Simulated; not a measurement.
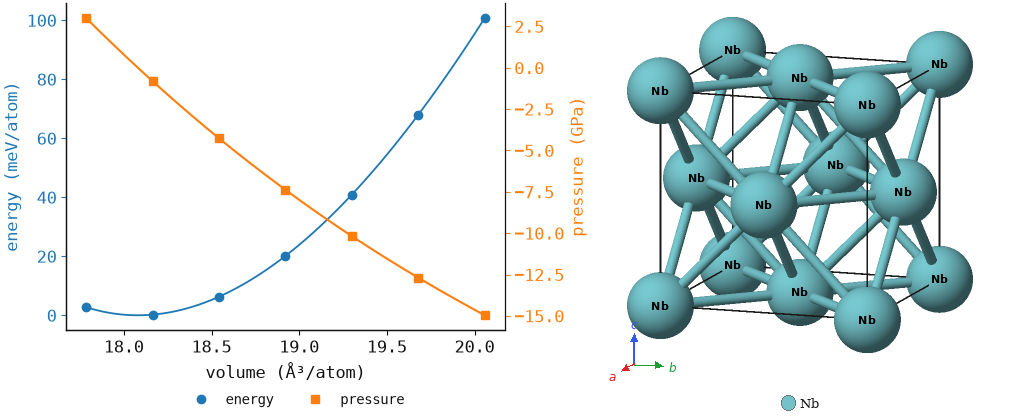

The picture above shows the energy and pressure against volume for Nb, space group Fm-3m (No. 225). The conventional cell is drawn beside the plot.

The given structure:
```cif
data_structure
_symmetry_space_group_name_H-M 'P 1'
_symmetry_Int_Tables_number 1
_cell_length_a 2.9911
_cell_length_b 2.9911
_cell_length_c 2.9911
_cell_angle_alpha 60.000
_cell_angle_beta 60.000
_cell_angle_gamma 60.000
_cell_volume 18.92
loop_
_atom_site_label
_atom_site_type_symbol
_atom_site_fract_x
_atom_site_fract_y
_atom_site_fract_z
_atom_site_occupancy
Nb1 Nb 0.00000 0.00000 0.00000 1
```

Computed with an electronic-structure code: plane-wave DFT, no spin polarisation; energies at scaled volumes of the given cell, shape and fractions fixed, counted from the fit's minimum, third-order Birch-Murnaghan fit. Level: PBEsol.

k mesh 11×11×11; occupations Fermi–Dirac; smearing width 0.05 eV; potentials built-in PAW; wave cutoff 420 eV; density cutoff 1680 eV.

### Give the fitted equation-of-state parameters.

A third-order Birch–Murnaghan fit gives V0 = 18.08 Å³/atom, B0 = 178 GPa and B′ = 4.0.

### How does the pressure vary with volume?

It falls from 2.99 GPa at volume 17.79 Å³/atom to −14.96 GPa at 20.06 Å³/atom, and changes sign near 18.08 Å³/atom.

Run time: a run of the PBEsol equation of state behind this needed 13 s of wall time on one thread of Intel Xeon at 2.3 GHz. The host was shared with other jobs. The program was a development build.
